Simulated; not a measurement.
**Single-point calculation, with input and output: Hf₄CS₈O (part 1 of 2)**

- system: Hf₄CS₈O (slab, 14 atoms in the cell)
- method: DFT PBE+D3(BJ), scalar-relativistic, plane waves, PAW, PAW set soft_1, no spin polarisation

The structure derives from a Materials Project entry. Figures and captions count atoms from 1; the log counts them from 0 in places.

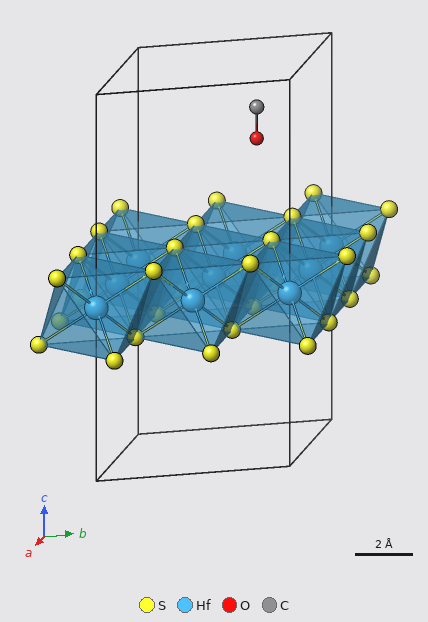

Fig. 1: The structure (polyhedral view of the cell of the calculation, with the vacuum cut short, seen slightly off an axis; polyhedra are completed across the faces of the cell). An atom can appear more than once, as a periodic image.

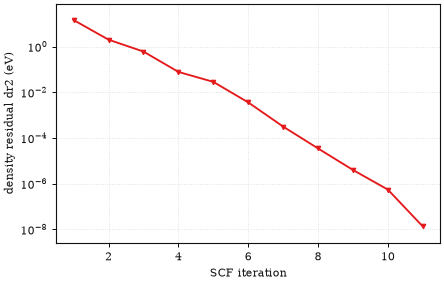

Fig. 2: Convergence of the self-consistent field: density residual dr2 against the SCF iteration. The residual falls at every step.

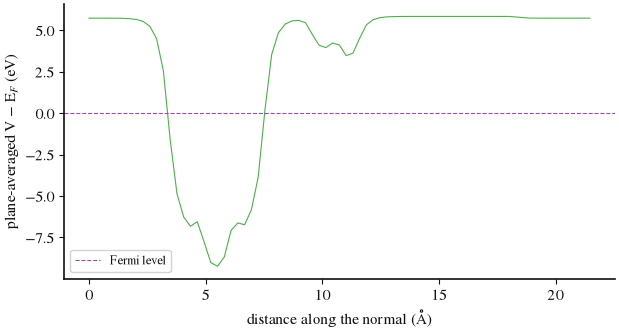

Fig. 3: Plane average of the electrostatic potential energy of an electron across the cell, from the Fermi level. The vacuum level lies 5.84 eV above the Fermi level on the upper side and 5.73 eV on the lower.

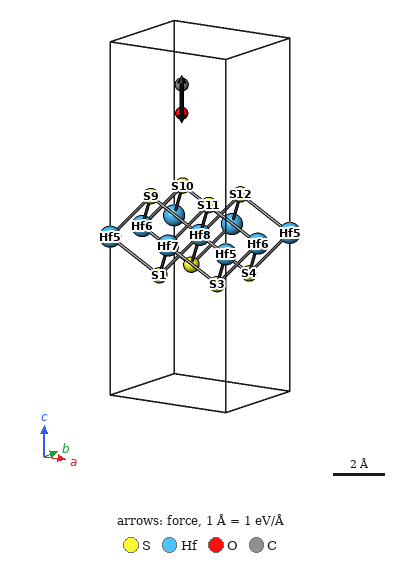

Fig. 4: Forces on the atoms as black arrows (ball-and-stick view of the cell of the calculation, with the vacuum cut short, seen slightly off an axis; atoms are numbered from 1 in the order of the input); the smallest are left out. The largest act on C14 (1.57 eV/Å); O13 (1.55 eV/Å). The geometry is not a stationary point of this energy.

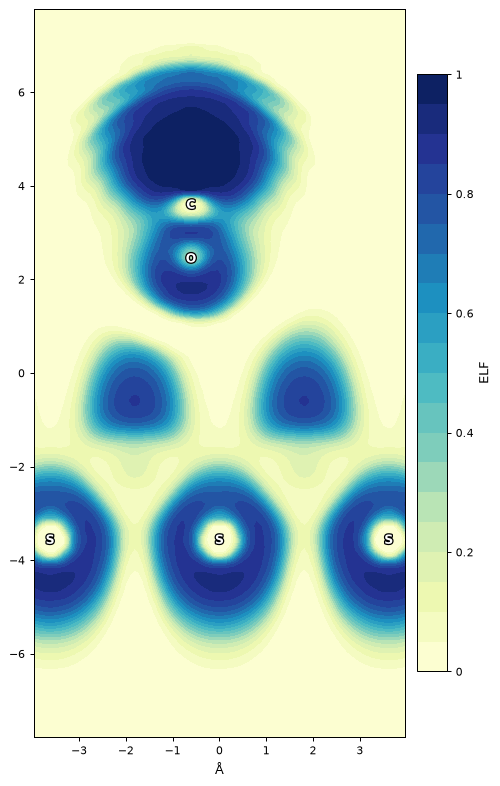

Fig. 5: ELF on the (010) plane of the calculation cell, a cut from vacuum to vacuum. The section cuts through S, O and C sites. C–O (1.15 Å): the ELF peaks at about 0.85 between the atoms (inside overlapping PAW spheres, so only a guide); a multiple bond by its length, whose ELF region spreads away from the axis. In a PAW calculation such maps are meaningful between the atoms, not at the nuclei.

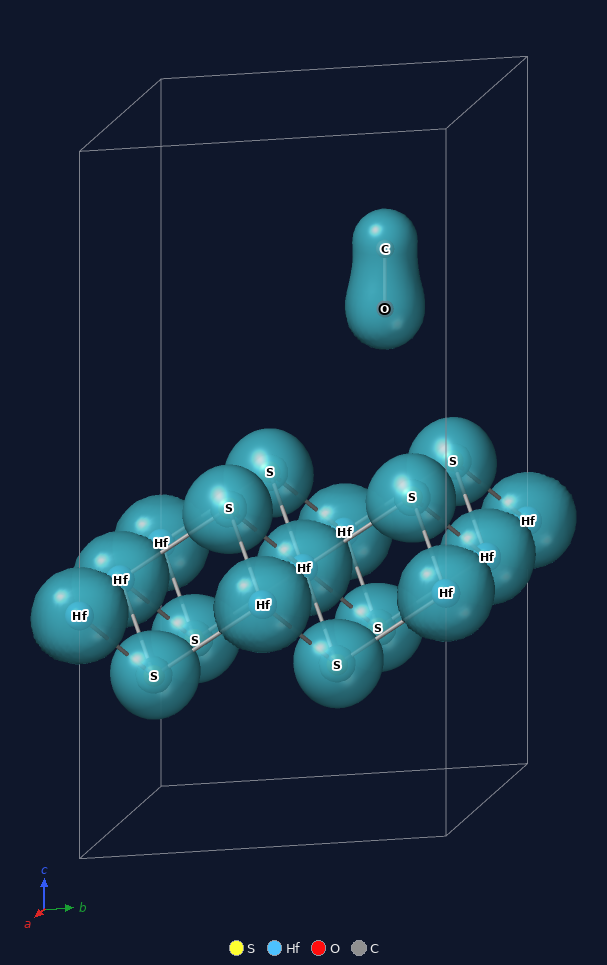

Fig. 6: Isosurface of the valence charge density (pseudo) at 0.8 e/Å³ (cyan), seen slightly off an axis. Sticks mark near contacts. At this value the density breaks into separate islands; it holds about 70 % of the electrons treated as valence (semicore included). It is pinched off along the Hf–S (2.55 Å) contacts. On the grid the lowest density along these lines, outside the cores, is 3.7 e/Å³ (C–O, 1.15 Å) and 0.46 e/Å³ (Hf–S, 2.55 Å).

These pictures come from the run below.

Input file
```yaml
crystal:
  lattice:
    - [7.2367046085, 0.0, 0.0]
    - [-3.6183523043, 6.2671700307, 0.0]
    - [0.0, 0.0, 21.7607800614]
  atoms:
    - { symbol: S, position: [0.3333333333, 0.1666666667, 0.1838169399] }
    - { symbol: S, position: [0.3333333333, 0.6666666667, 0.1838169399] }
    - { symbol: S, position: [0.8333333333, 0.1666666667, 0.1838169399] }
    - { symbol: S, position: [0.8333333333, 0.6666666667, 0.1838169399] }
    - { symbol: Hf, position: [0.0, 0.0, 0.2506982753] }
    - { symbol: Hf, position: [0.0, 0.5, 0.2506982753] }
    - { symbol: Hf, position: [0.5, 0.0, 0.2506982753] }
    - { symbol: Hf, position: [0.5, 0.5, 0.2506982753] }
    - { symbol: S, position: [0.1666666667, 0.3333333333, 0.3175796107] }
    - { symbol: S, position: [0.1666666667, 0.8333333333, 0.3175796107] }
    - { symbol: S, position: [0.6666666667, 0.3333333333, 0.3175796107] }
    - { symbol: S, position: [0.6666666667, 0.8333333333, 0.3175796107] }
    - { symbol: O, position: [0.25, 0.6666666667, 0.4600377391] }
    - { symbol: C, position: [0.25, 0.6666666667, 0.5128851094] }
basis:
  ecutwfc: 420
kpoints:
  mp_grid: { grid: [6, 6, 1] }
hamiltonian:
  xc: pbe
  pseudopotentials: { kind: paw, paw: { folder: soft_1 } }
  dispersion: d3bj
scf:
  occupations: { method: gaussian, width: 0.05 }
output:
  forces: true
  eigenvalues: true
  write_density: true
  write_potential: true
  elf: true
  volumetric_format: npy
efield:
  axis: 3
  dipole_correction: true
  ramp_width: 0.04
```

Launched with:
```bash
dft run input.yaml --threads 1 --pin off --max-ram 3072MiB --backend cpu --events-out ev --progress --plain --runs-dir out
```

The program's output
```
Engine: dft, aarch64-unknown-linux-gnu
Pseudopotentials: kind: paw
Pseudopotential: S, paw, valence charge 6, recommended cutoff 420 eV (normal), [file]
Pseudopotential: Hf, paw, valence charge 26, recommended cutoff 420 eV (normal), [file]
Pseudopotential: O, paw, valence charge 6, recommended cutoff 420 eV (normal), [file]
Pseudopotential: C, paw, valence charge 4, recommended cutoff 420 eV (normal), [file]
Functional definition: PBE
  parameter kappa = 0.804
  parameter beta = 0.06672455060314922
  exchange = pbe_x(kappa = kappa, mu = beta*pi^2/3)
  correlation = pbe_c(beta = beta)
Crystal: 14 atoms, lattice volume = 986.931 Å³
Basis set: ecut = 420 eV, 19297 PW (Γ), exchange–correlation on 100×100×300 points (8 copies of the dense FFT grid, shifted against one another)
Bands: 98, of which v1, the nominal top of the filled ones, is band 81 counted from 1 (80 counted from 0)
Symmetry: 1 space group operations
Space group: P1 (ITA 1), of the structure as read, at distance tolerance 1.0e-4 Å
k-points: 20 of 36 (time reversal used)
Non-local potential: S, projectors of the file, l = 0: 2, l = 1: 2, l = 2: 1
Non-local potential: Hf, projectors of the file, l = 0: 3, l = 1: 2, l = 2: 2, l = 3: 3
Non-local potential: O, projectors of the file, l = 0: 2, l = 1: 2, l = 2: 1
Non-local potential: C, projectors of the file, l = 0: 2, l = 1: 2, l = 2: 1
PAW form: soft (Blöchl's): semilocal exchange-correlation on the pseudo side does not see the compensation charge
PAW one-centre angular grid: S, 110 points (default); XC on 64 Gauss nodes
PAW one-centre angular grid: Hf, 590 points (default); XC on 64 Gauss nodes
PAW one-centre angular grid: O, 110 points (default); XC on 64 Gauss nodes
PAW one-centre angular grid: C, 110 points (default); XC on 64 Gauss nodes
Initial wavefunctions: pseudopotential atomic-orbital guess
Functional: x = pbe(κ = 0.804, μ = 0.2195149727645171), c = pbe(β = 0.06672455060314922)
```

Time and hardware: the PBE+D3(BJ) single point behind this (14 atoms in its input) took 5.1 min (wall time) on one thread of Arm Neoverse V1, with a peak memory of 1.8 GiB. The host was shared, so the time is rough. The program was a development build.
